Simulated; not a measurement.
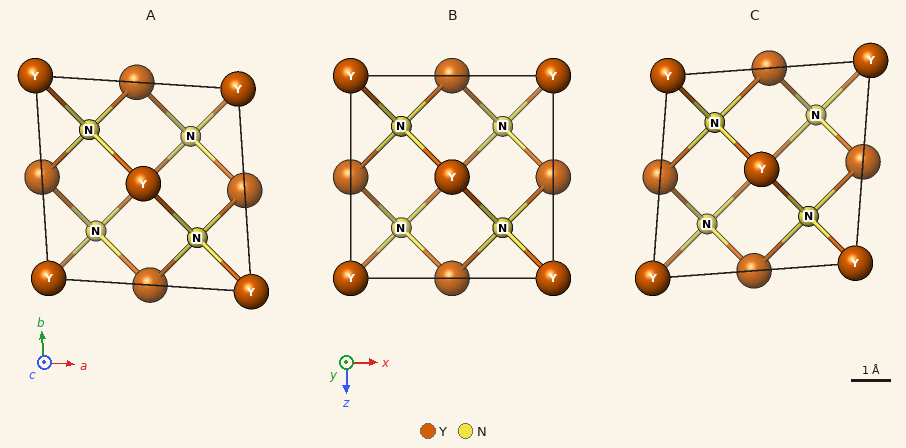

Crystalline YN (F-43m): the cell is strained in shear in the xz plane, with the atoms kept at their fractional coordinates. x, y and z are the Cartesian axes of the input. The picture is a ball-and-stick view of the conventional cell (4 times the calculation's cell), seen along the c axis. Lengths and directions refer to the drawn axes.

Method: DFT LDA, scalar-relativistic, plane waves, PAW. Set-up: plane-wave cutoff 420 eV; k-point mesh 10 × 10 × 10; occupations gaussian; smearing width 0.05 eV; no spin polarisation. Energies (free energies at the smearing named) are counted from the cell as listed in its source, which wasn't relaxed.

Order these geometries by energy, lowest first.

Lowest first: B (the strain 0.00, 0.0 meV/atom), A (the strain 0.1312, 66.7 meV/atom), C (the strain −0.15, 87.8 meV/atom). Over the whole scan: of the computed points the lowest is at the strain 0.00, 0.0 meV/atom. The unrelaxed reference is under a pressure of −7.1 GPa. The distortion takes the space group from F-43m to Imm2. At the strain −0.15 the cell of the drawing goes a 5.296 → 5.311 Å, b 5.296 → 5.311 Å, γ 90.0° → 81.4°.

Run times: 6 of the runs behind this (LDA single point; inputs of 2 atoms) took 2.5 to 7.4 s of wall time each (median 5.2 s), on one thread (processor not recorded). Launch command: `dft run input.yaml --threads 1 --pin off --max-ram 1228MiB --backend cpu --events-out ev --progress --plain --runs-dir out`. The program was a development build.
